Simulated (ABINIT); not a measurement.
# ScAs (Fm-3m) in ABINIT: settings compared

Aim: see how the results for ScAs move with the level of theory and the settings. Levels: r2SCAN, PBEsol. Tasks: single point.

Everything below comes from runs of ABINIT 10.8.3 (patched build). Logs are shortened: lines on timing, memory, paths and dates and some standing lists are left out, and cuts for length are marked. The log counts tension as positive stress, the text compression.

### 1 The structure

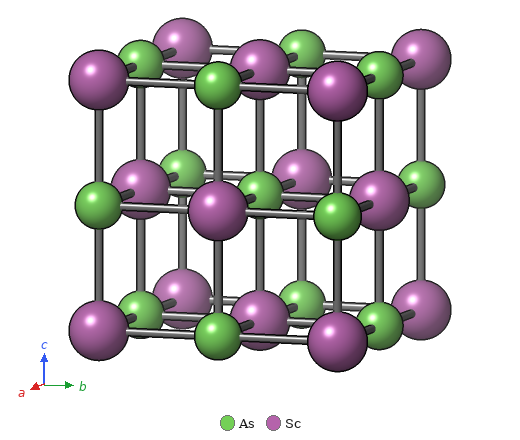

The structure, seen slightly off an axis (arsenic green, scandium pink).

### 2 Single point, r2SCAN

Input file run.abi:

```
# Pseudopotentials
pp_dirpath "./"
pseudos "As.GGA_PBE-JTH.xml, Sc.GGA_PBE-JTH.xml"

# Structure
acell 3.8636314524 3.8636314524 3.8636314524 Angstrom
rprim
     0.0000000000     0.7071067812     0.7071067812
     0.7071067812     0.0000000000     0.7071067812
     0.7071067812     0.7071067812     0.0000000000
ntypat 2
znucl 33 21
natom 2
typat 1 2
xred
     0.5000000000     0.5000000000     0.5000000000
     0.0000000000     0.0000000000     0.0000000000

# Plane-wave basis
ecut 18.0
pawecutdg 36.0

# k points
kptopt 1
ngkpt 3 3 3
nshiftk 1
shiftk 0.0 0.0 0.0

# Exchange and correlation
ixc -497498
usekden 1
pawxcdev 0

# Bands and occupations
nband 17
occopt 3
tsmear 0.05 eV

# SCF cycle
nstep 100
tolvrs 1.0e-7

# Output
iomode 3
prtwf 0
prtden 0
prteig 0
prtebands 0
enunit 1
```

Potentials or basis: JTH PAW PBE v2.0.

The run is started by

```console
$ abinit run.abi > log 2>&1
```

run.abo:

```text
.Version 10.8.3 of ABINIT
 Symmetries : space group Fm -3 m (#225); Bravais cF (face-center cubic)
================================================================================
 Values of the parameters that define the memory need of the present run
     intxc =       0    ionmov =       0      iscf =      17    lmnmax =      18
     lnmax =       6     mgfft =      30  mpssoang =       3    mqgrid =    3001
     natom =       2  nloc_mem =       2    nspden =       1   nspinor =       1
    nsppol =       1      nsym =      48    n1xccc =       1    ntypat =       2
    occopt =       3   xclevel =       2
       mpw =        1018          nfft =       27000          nkpt =           4
 PAW method is used; the additional fine FFT grid is defined by:
   mgfftf=        40    nfftf =     64000
================================================================================
================================================================================

--------------------------------------------------------------------------------
------------- Echo of variables that govern the present computation ------------
--------------------------------------------------------------------------------
 -outvars: echo values of preprocessed input variables --------
            acell      7.3012052965E+00  7.3012052965E+00  7.3012052965E+00 Bohr
              amu      7.49215900E+01  4.49559100E+01
             ecut      1.80000000E+01 Hartree
           enunit           1
              ixc     -497498
         kptrlatt        3    0    0      0    3    0      0    0    3
          kptrlen      2.19036159E+01
            natom           2
            nband          17
            ngfft          30      30      30
          ngfftdg          40      40      40
             nkpt           4
            nstep         100
             nsym          48
           ntypat           2
           occopt           3
        pawecutdg      3.60000000E+01 Hartree
         pawxcdev           0
           prtden           0
        prtebands           0
           prteig           0
          prtkden           1
            prtwf           0
            rprim      0.0000000000E+00  7.0710678120E-01  7.0710678120E-01
                       7.0710678120E-01  0.0000000000E+00  7.0710678120E-01
                       7.0710678120E-01  7.0710678120E-01  0.0000000000E+00
          spgroup         225
           tolvrs      1.00000000E-07
           tsmear      1.83746611E-03 Hartree
            typat      1  2
          usekden           1
           useylm           1
           xangst      2.7320000000E+00  2.7320000000E+00  2.7320000000E+00
                       0.0000000000E+00  0.0000000000E+00  0.0000000000E+00
            xcart      5.1627317761E+00  5.1627317761E+00  5.1627317761E+00
                       0.0000000000E+00  0.0000000000E+00  0.0000000000E+00
             xred      5.0000000000E-01  5.0000000000E-01  5.0000000000E-01
                       0.0000000000E+00  0.0000000000E+00  0.0000000000E+00
            znucl       33.00000   21.00000

================================================================================

 chkinp: Checking input parameters for consistency.

================================================================================
== DATASET  1 ==================================================================

--- !DatasetInfo
iteration_state: {dtset: 1, }
dimensions: {natom: 2, nkpt: 4, mband: 17, nsppol: 1, nspinor: 1, nspden: 1, mpw: 1018, }
cutoff_energies: {ecut:  18.0, pawecutdg:  36.0, }
electrons: {nelect:   2.60000000E+01, charge:   0.00000000E+00, occopt:   3.00000000E+00, tsmear:   1.83746611E-03, }
meta: {optdriver: 0, ionmov: 0, optcell: 0, iscf: 17, paral_kgb: 0, }
...

 Real(R)+Recip(G) space primitive vectors, cartesian coordinates (Bohr,Bohr^-1):
 R(1)=  0.0000000  5.1627318  5.1627318  G(1)= -0.0968480  0.0968480  0.0968480
 R(2)=  5.1627318  0.0000000  5.1627318  G(2)=  0.0968480 -0.0968480  0.0968480
 R(3)=  5.1627318  5.1627318  0.0000000  G(3)=  0.0968480  0.0968480 -0.0968480
 Unit cell volume ucvol=  2.7521283E+02 bohr^3
 Angles (23,13,12)=  6.00000000E+01  6.00000000E+01  6.00000000E+01 degrees

 Coarse grid specifications (used for wave-functions):

 getcut: wavevector=  0.0000  0.0000  0.0000  ngfft=  30  30  30
         ecut(hartree)=     18.000   => boxcut(ratio)=   2.15381

 Fine grid specifications (used for densities):

 getcut: wavevector=  0.0000  0.0000  0.0000  ngfft=  40  40  40
         ecut(hartree)=     36.000   => boxcut(ratio)=   2.02838

--- Pseudopotential description ------------------------------------------------
[... 43 lines left out ...]

 At SCF step   15       nres2   =  3.30E-08 < tolvrs=  1.00E-07 =>converged.

Result for kinetic energy density :

--------------------------------------------------------------------------------
 Total kinetic energy density [Ha/Bohr^3]
)     Maximum=    4.4397E-01  at reduced coord.    0.9750    0.9750    0.9750
)     Minimum=    3.1400E-03  at reduced coord.    0.2500    0.2500    0.2500
   Integrated=    1.0552E+01
--------------------------------------------------------------------------------

 Cartesian components of stress tensor (hartree/bohr^3)
  sigma(1 1)= -3.15021331E-05  sigma(3 2)=  0.00000000E+00
  sigma(2 2)= -3.15021331E-05  sigma(3 1)=  0.00000000E+00
  sigma(3 3)= -3.15021331E-05  sigma(2 1)=  0.00000000E+00

--- !ResultsGS
iteration_state: {dtset: 1, }
comment   : Summary of ground state results
lattice_vectors:
- [  0.0000000,   5.1627318,   5.1627318, ]
- [  5.1627318,   0.0000000,   5.1627318, ]
- [  5.1627318,   5.1627318,   0.0000000, ]
lattice_lengths: [   7.30121,    7.30121,    7.30121, ]
lattice_angles: [ 60.000,  60.000,  60.000, ] # degrees, (23, 13, 12)
lattice_volume:   2.7521283E+02
convergence: {deltae:  1.056E-08, res2:  3.300E-08, residm:  5.348E-08, diffor: null, }
etotal    :  -1.50235243E+02
entropy   :   0.00000000E+00
fermie    :   2.61868702E-01
cartesian_stress_tensor: # hartree/bohr^3
- [ -3.15021331E-05,   0.00000000E+00,   0.00000000E+00, ]
- [  0.00000000E+00,  -3.15021331E-05,   0.00000000E+00, ]
- [  0.00000000E+00,   0.00000000E+00,  -3.15021331E-05, ]
pressure_GPa:   9.2682E-01
xred      :
- [  5.0000E-01,   5.0000E-01,   5.0000E-01, As]
- [  0.0000E+00,   0.0000E+00,   0.0000E+00, Sc]
cartesian_forces: # hartree/bohr
- [ -0.00000000E+00,  -0.00000000E+00,  -0.00000000E+00, ]
[... 5 lines left out ...]
 ------------------------------------------------
 Atom  Sphere_radius  Integrated_density
    1        2.10392         12.76209303
    2        2.41051          9.09633921

================================================================================

 ----iterations are completed or convergence reached----

 Mean square residual over all n,k,spin=   16.490E-10; max=  53.477E-09
 reduced coordinates (array xred) for    2 atoms
       0.500000000000      0.500000000000      0.500000000000
       0.000000000000      0.000000000000      0.000000000000
 rms dE/dt=  0.0000E+00; max dE/dt=  0.0000E+00; dE/dt below (all hartree)
    1       0.000000000000      0.000000000000      0.000000000000
    2       0.000000000000      0.000000000000      0.000000000000

 cartesian coordinates (angstrom) at end:
    1      2.73200000004965     2.73200000004965     2.73200000004965
    2      0.00000000000000     0.00000000000000     0.00000000000000

 cartesian forces (hartree/bohr) at end:
    1     -0.00000000000000    -0.00000000000000    -0.00000000000000
    2     -0.00000000000000    -0.00000000000000    -0.00000000000000
 frms,max,avg= 0.0000000E+00 0.0000000E+00   0.000E+00  0.000E+00  0.000E+00 h/b

 cartesian forces (eV/Angstrom) at end:
    1     -0.00000000000000    -0.00000000000000    -0.00000000000000
    2     -0.00000000000000    -0.00000000000000    -0.00000000000000
 frms,max,avg= 0.0000000E+00 0.0000000E+00   0.000E+00  0.000E+00  0.000E+00 e/A
 length scales=  7.301205296479  7.301205296479  7.301205296479 bohr
              =  3.863631452400  3.863631452400  3.863631452400 angstroms
 Fermi (or HOMO) energy (eV) =   7.12581   Average Vxc (eV)= -10.66914
 Eigenvalues (   eV  ) for nkpt=   4  k points:
 kpt#   1, nband= 17, wtk=  0.03704, kpt=  0.0000  0.0000  0.0000 (reduced coord)
 -44.54918  -28.33509  -28.33509  -28.31984  -28.31984  -28.31984  -22.17156  -22.17156
 -22.17156   -5.09142    7.92957    7.92957    7.92957    8.36490    8.36490    8.36490
   8.70741
 prteigrs : prtvol=0 or 1, do not print more k-points.

--- !EnergyTerms
iteration_state     : {dtset: 1, }
comment             : Components of total free energy in Hartree
kinetic             :  1.05520607690924E+01
hartree             :  4.31396963707765E+01
xc                  : -5.26113973018718E+00
Ewald energy        : -9.42318046940495E+01
psp_core            :  3.69580730802722E+00
local_psp           : -1.25004916361132E+02
PAW spherical_terms :  1.68756425957943E+01
internal            : -1.50234653741678E+02
'-kT*entropy'       : -5.66060559514269E-04
total_energy        : -1.50235219802237E+02
total_energy_eV     : -4.08810859378853E+03
...

--- !EnergyTermsDC
iteration_state     : {dtset: 1, }
comment             : '"Double-counting" decomposition of free energy'
band_energy         : -1.78260036464425E+01
Ewald energy        : -9.42318046940495E+01
psp_core            :  3.69580730802722E+00
xc_dc               : -4.13434217360215E+01
PAW spherical_terms : -5.29253718921545E-01
internal            : -1.50234676487408E+02
'-kT*entropy'       : -5.66060559514269E-04
total_energy_dc     : -1.50235242547967E+02
total_energy_dc_eV  : -4.08810921273138E+03
...

--- !EnergyTermsWithPAWCore
iteration_state     : {dtset: 1, }
comment             : 'Components of total free energy, including PAW core contributions'
Total energy        : -3.02579772279402E+03
Total energy DC     : -3.02579774553975E+03
Total energy (eV)   : -8.23361505371579E+04
Total energy DC (eV): -8.23361511561007E+04
...

 Cartesian components of stress tensor (hartree/bohr^3)
  sigma(1 1)= -3.15021331E-05  sigma(3 2)=  0.00000000E+00
  sigma(2 2)= -3.15021331E-05  sigma(3 1)=  0.00000000E+00
  sigma(3 3)= -3.15021331E-05  sigma(2 1)=  0.00000000E+00

-Cartesian components of stress tensor (GPa)         [Pressure=  9.2682E-01 GPa]
- sigma(1 1)= -9.26824755E-01  sigma(3 2)=  0.00000000E+00
- sigma(2 2)= -9.26824755E-01  sigma(3 1)=  0.00000000E+00
- sigma(3 3)= -9.26824755E-01  sigma(2 1)=  0.00000000E+00

== END DATASET(S) ==============================================================
================================================================================

 -outvars: echo values of variables after computation  --------
            acell      7.3012052965E+00  7.3012052965E+00  7.3012052965E+00 Bohr
           etotal     -1.5023524255E+02
            fcart     -0.0000000000E+00 -0.0000000000E+00 -0.0000000000E+00
                      -0.0000000000E+00 -0.0000000000E+00 -0.0000000000E+00
            rprim      0.0000000000E+00  7.0710678120E-01  7.0710678120E-01
                       7.0710678120E-01  0.0000000000E+00  7.0710678120E-01
                       7.0710678120E-01  7.0710678120E-01  0.0000000000E+00
           strten     -3.1502133120E-05 -3.1502133120E-05 -3.1502133120E-05
                       0.0000000000E+00  0.0000000000E+00  0.0000000000E+00
           xangst      2.7320000000E+00  2.7320000000E+00  2.7320000000E+00
                       0.0000000000E+00  0.0000000000E+00  0.0000000000E+00
             xred      5.0000000000E-01  5.0000000000E-01  5.0000000000E-01
                       0.0000000000E+00  0.0000000000E+00  0.0000000000E+00
 Calculation completed.
```

Wall time 28 s (1 thread of Arm Neoverse V1, shared host); peak memory 0.11 GiB.

What came out:

| Quantity | Value |
| --- | --- |
| Free energy | -4088.1092 eV |
| Pressure | 0.9 GPa |
| Band gap on the k mesh | none (metal or under the smearing width) |
| Valence electrons inside the program's atomic spheres | As 12.76; Sc 9.10 |

Levels at points of the mesh, in eV from the Fermi level:
```tsv
k point	band 9	band 10	band 11	band 12	band 13	band 14	band 15	band 16	band 17
(0.00, 0.00, 0.00)	-29.30	-12.22	0.80	0.80	0.80	1.24	1.24	1.24	1.58
```

Caveat: the k mesh is coarse (spacing up to 0.66 Å⁻¹), so the values aren't converged; totals of a meta-GGA on PAW files have another zero than those of a GGA; the PAW data sets were made with another functional, which shifts forces and pressure a little.

### 3 Single point, PBEsol

run.abi, as its differences from that of step 2:

```diff
@@ -5,3 +5,3 @@
 # Structure
-acell 3.8636314524 3.8636314524 3.8636314524 Angstrom
+acell 7.3012052915 7.3012052915 7.3012052915
 rprim
@@ -19,4 +19,4 @@
 # Plane-wave basis
-ecut 18.0
-pawecutdg 36.0
+ecut 15.0
+pawecutdg 30.0
 
@@ -24,3 +24,3 @@
 kptopt 1
-ngkpt 3 3 3
+ngkpt 5 5 5
 nshiftk 1
@@ -29,5 +29,3 @@
 # Exchange and correlation
-ixc -497498
-usekden 1
-pawxcdev 0
+ixc -116133
 
@@ -40,3 +38,3 @@
 nstep 100
-tolvrs 1.0e-7
+tolvrs 1.0e-9
 
@@ -49 +47,2 @@
 enunit 1
+prtvol 2
```

Potentials or basis: JTH PAW PBE v2.0.

The run is started by

```console
$ abinit run.abi > log 2>&1
```

Run time: 18 s. Hardware: 1 thread of Arm Neoverse V1, shared host; peak memory 0.11 GiB.

The run converged. Its results:

| Quantity | Value |
| --- | --- |
| Free energy | -4378.7572 eV |
| Pressure | -2.5 GPa |
| Band gap on the k mesh | none (metal or under the smearing width) |
| Valence electrons inside the program's atomic spheres | As 12.72; Sc 9.13 |

Levels at points of the mesh, in eV from the Fermi level:
```
           k point  band 10  band 11  band 12  band 13  band 14  band 15  band 16  band 17
(0.00, 0.00, 0.00)   -11.28     1.31     1.31     1.31     1.36     1.36     1.36     1.82
```

Caveat: the k mesh is coarse (spacing up to 0.40 Å⁻¹), so the values aren't converged; the PAW data sets were made with another functional, which shifts forces and pressure a little.

### 4 Single point, PBEsol

run.abi, as its differences from that of step 3:

```diff
@@ -14,8 +14,8 @@
 typat 1 2
-xred
-     0.5000000000     0.5000000000     0.5000000000
-     0.0000000000     0.0000000000     0.0000000000
+xcart
+     2.7320000000     2.7320000000     2.7320000000
+     0.0000000000     0.0000000000     0.0000000000 Angstrom
 
 # Plane-wave basis
-ecut 15.0
+ecut 408.170794 eV
 pawecutdg 30.0
@@ -24,3 +24,3 @@
 kptopt 1
-ngkpt 5 5 5
+ngkpt 6 6 6
 nshiftk 1
@@ -34,3 +34,3 @@
 occopt 3
-tsmear 0.05 eV
+tsmear 0.00183747
 
@@ -43,6 +43,8 @@
 prtwf 0
-prtden 0
 prteig 0
 prtebands 0
-enunit 1
 prtvol 2
+prtden 1
+prtvha 1
+prtvclmb 1
+prtpot 1
```

The run is started by

```console
$ abinit run.abi > log 2>&1
```

Wall time 17 s (1 thread of Arm Neoverse V1, shared host); peak memory 0.11 GiB.

It converged, with:

| Property | Result |
| --- | --- |
| Free energy | -4378.7650 eV |
| Pressure | -2.5 GPa |
| Band gap on the k mesh | none (metal or under the smearing width) |
| Valence electrons inside the program's atomic spheres | As 12.72; Sc 9.13 |

Levels at points of the mesh, in eV from the Fermi level:
```
           k point  band 10  band 11  band 12  band 13  band 14  band 15  band 16  band 17
(0.00, 0.00, 0.00)   -11.41     1.18     1.18     1.18     1.22     1.22     1.22     1.69
(0.50, 0.00, 0.00)    -9.73    -4.63    -1.69    -1.69     2.75     2.75     3.18     4.32
(0.50, 0.50, 0.00)    -9.86    -3.47    -0.70    -0.70    -0.33     2.35     3.17     3.17
```

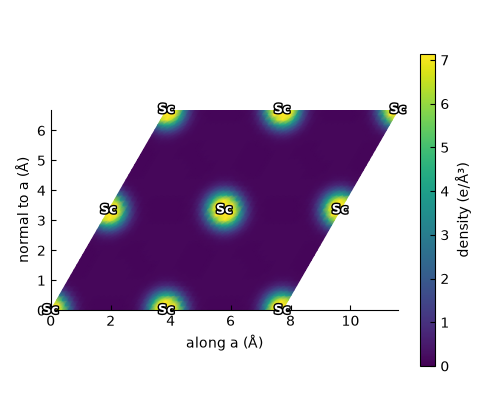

Electron density as the program wrote it (valence pseudo-density with compensation charges) in the ac plane at y = 0.000 (fractional), which holds Sc.

Caveat: the PAW data sets were made with another functional, which shifts forces and pressure a little.

### 5 Single point, PBEsol

run.abi, as its differences from that of step 4:

```diff
@@ -14,8 +14,8 @@
 typat 1 2
-xcart
-     2.7320000000     2.7320000000     2.7320000000
-     0.0000000000     0.0000000000     0.0000000000 Angstrom
+xred
+     0.5000000000     0.5000000000     0.5000000000
+     0.0000000000     0.0000000000     0.0000000000
 
 # Plane-wave basis
-ecut 408.170794 eV
+ecut 15.0
 pawecutdg 30.0
@@ -24,3 +24,3 @@
 kptopt 1
-ngkpt 6 6 6
+ngkpt 10 10 10
 nshiftk 1
@@ -43,8 +43,5 @@
 prtwf 0
+prtden 0
 prteig 0
 prtebands 0
-prtvol 2
-prtden 1
-prtvha 1
-prtvclmb 1
-prtpot 1
+enunit 1
```

The run is started by

```console
$ abinit run.abi > log 2>&1
```

Wall time 35 s (1 thread of Arm Neoverse V1, shared host); peak memory 0.12 GiB.

It converged, with:

```
Free energy                                           : -4378.7701 eV
Pressure                                              : -2.6 GPa
Band gap on the k mesh                                : none (metal or under the smearing width)
Valence electrons inside the program's atomic spheres : As 12.72; Sc 9.13
```

Levels at points of the mesh, in eV from the Fermi level:
```
           k point  band 9  band 10  band 11  band 12  band 13  band 14  band 15  band 16  band 17
(0.00, 0.00, 0.00)  -28.08   -11.70     0.89     0.89     0.89     0.94     0.94     0.94     1.40
(0.50, 0.00, 0.00)  -28.08   -10.02    -4.92    -1.98    -1.98     2.46     2.46     2.89     4.03
(0.50, 0.50, 0.00)  -28.12   -10.15    -3.76    -0.99    -0.99    -0.62     2.07     2.88     2.89
```

Caveat: the PAW data sets were made with another functional, which shifts forces and pressure a little.

### 6 The runs side by side

```csv
level,k mesh,cutoff (eV),fine-grid cutoff,mesh quality,gap on the mesh (eV),pressure (GPa)
r2SCAN,3 × 3 × 3,490,979.61 eV,coarse,none,0.9
PBEsol,5 × 5 × 5,408,816.342 eV,coarse,none,-2.5
PBEsol,6 × 6 × 6,408,816.342 eV,not flagged,none,-2.5
PBEsol,10 × 10 × 10,408,816.342 eV,not flagged,none,-2.6
```

Alike in all rows: task single point; potentials or basis JTH PAW PBE v2.0; no spin polarisation; cell as given; smearing fermi-dirac 0.05 eV.

Caveats: some runs use coarse meshes; the PAW data sets were made with another functional, which shifts forces and pressure a little; totals of a meta-GGA on PAW files have another zero than those of a GGA (some runs).

Absolute energies hang on the potentials; compare differences alone.
